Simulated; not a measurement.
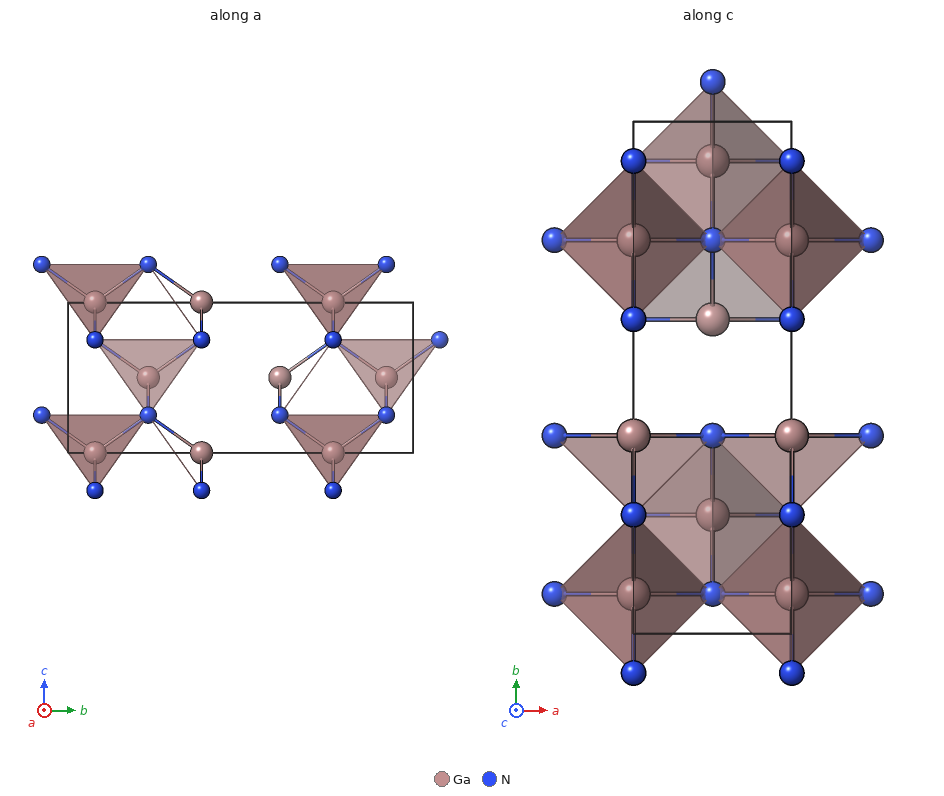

The figure gives a polyhedral picture of the atoms, viewed along the a axis and along the c axis. The edges of the conventional unit cell are marked. A few atoms beyond the faces are included.

GaN, space group Pmn2_1 (No. 31), a = 3.19 Å, b = 10.31 Å, c = 4.51 Å, α = 90.00°, β = 90.00°, γ = 90.00°.

Level of theory and settings: DFT PBE, scalar-relativistic, plane waves, PAW, E_cut = 420 eV, k-points about 0.25 Å⁻¹ apart, Gaussian smearing of 0.05 eV, no spin polarisation.

### What is the band gap, if any?

A semiconductor at this level, with a gap of 1.12 eV on the k-mesh (the true edges may lie between mesh points, so the gap can be somewhat smaller).

### Give the pressure and its sign.

The computed pressure is -0.5 GPa (stretched: it would shrink). The stress isn't hydrostatic: its largest component is 4.4 GPa in size.

Origin of the cell: a structure listed in the Materials Project. The crystal was then opened or pressed together across a cut. It went into a calculation with the program.

At this level of theory the run's own cell isn't at rest (forces up to 1.6 eV/Å), so its distances can differ from those at equilibrium, the more so the softer the solid.

The PBE single point behind this (12 atoms in its input) took 16 s (wall time) on 2 threads of Intel Xeon Platinum 8124M (Skylake/Cascade Lake), with a peak memory of 0.61 GiB. The command was `dft run input.yaml --threads 2 --pin off --max-ram 5120MiB --backend cpu --events-out ev --progress --plain --runs-dir out`. The host was shared with other jobs. The program was a development build.
